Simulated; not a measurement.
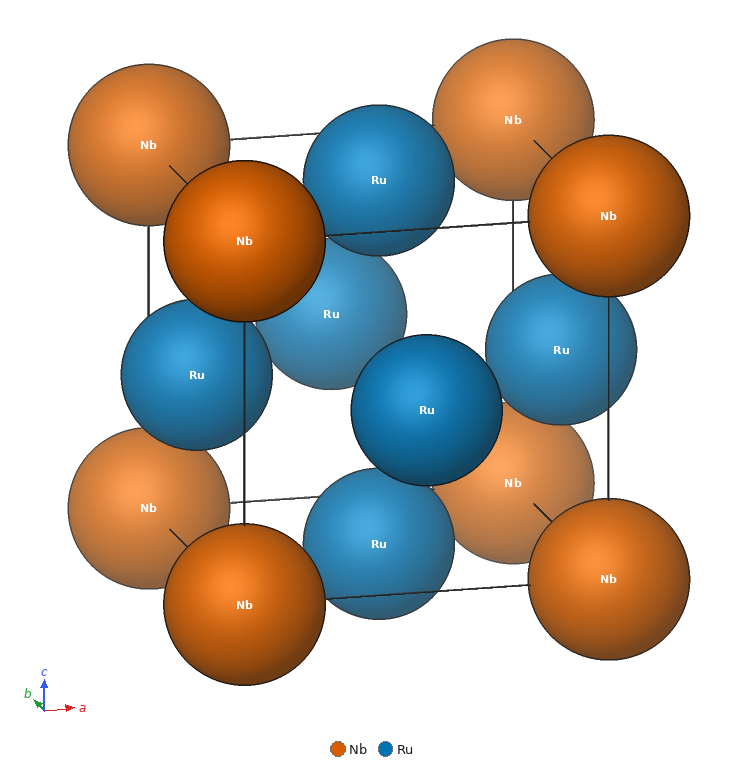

Drawn in the spheres-only manner and seen slightly off an axis. Atoms at the boundary of the conventional unit cell (the box) are drawn once for each face, edge or corner they touch.

Q: Count the atoms and give the formula.

A: NbRu$_{3}$. The cell holds 1 Nb, 3 Ru, counting shared atoms by their share.

Q: Give the crystal system and centring.

A: Primitive cubic.

Q: State the space group and its number.

A: Pm-3m (No. 221), with Nb on 1a and Ru on 3c.

Q: Which prototype does it follow?

A: Cu₃Au (L1₂) type.

The model was built from a structure as deposited in the Crystallography Open Database. Earlier steps of the study may have refined or changed the cell and positions. It went into a calculation with the program.

At this level of theory the cell isn't at rest (stretched, at -9 GPa), so its distances can differ from those at equilibrium, the more so the softer the solid.

Cost: the PBEsol single point behind this (4 atoms in its input) needed 51 s of wall time on one thread of Intel Xeon Platinum 8259CL (Skylake/Cascade Lake). The host was shared, and the program was a development build.
